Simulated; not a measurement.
Scan of the plane-wave cutoff (density cutoff scaled with it).
System: InSb (P4/mmm, 2 atoms in the cell).
Method: DFT PBE, scalar-relativistic, plane waves, PAW; 14×14×8 k-mesh, Gaussian smearing of 0.1 eV.
ΔE is the free energy less its value at the largest setting, 600 eV.
Dashed lines or grey bands mark the tolerance: 1 meV/atom and 0.1 GPa.
The pressure holds the program's Pulay correction for the finite basis; without it, low cutoffs would be much further off.
Values: 200 eV, 250 eV, 300 eV, 350 eV, 420 eV, 500 eV and 600 eV.

How do the results converge (to 1 meV/atom and 0.1 GPa)?

Answer. The free energy is within 1 meV/atom of the largest setting's value from 500 eV on. It is off by 9300 meV/atom at 200 eV, 81 meV/atom at 300 eV and 1.4 meV/atom at 420 eV (always above it). The pressure is within 0.1 GPa of the largest setting's value from 250 eV on. It is off by 7.8 GPa at 200 eV (always above it). The smaller bases give higher energies, which fall towards the limit as the basis grows.

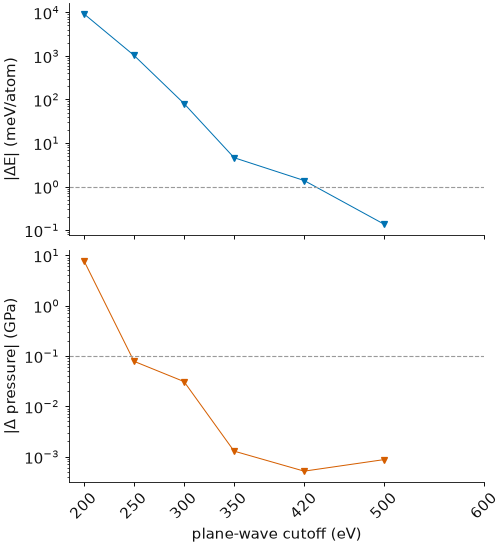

Run times: 7 timed runs behind this (PBE single point; inputs of 2 atoms) took 1.5 to 5.2 s of wall time each (median 3.3 s), on 2 threads (processor not recorded). The program was a development build.
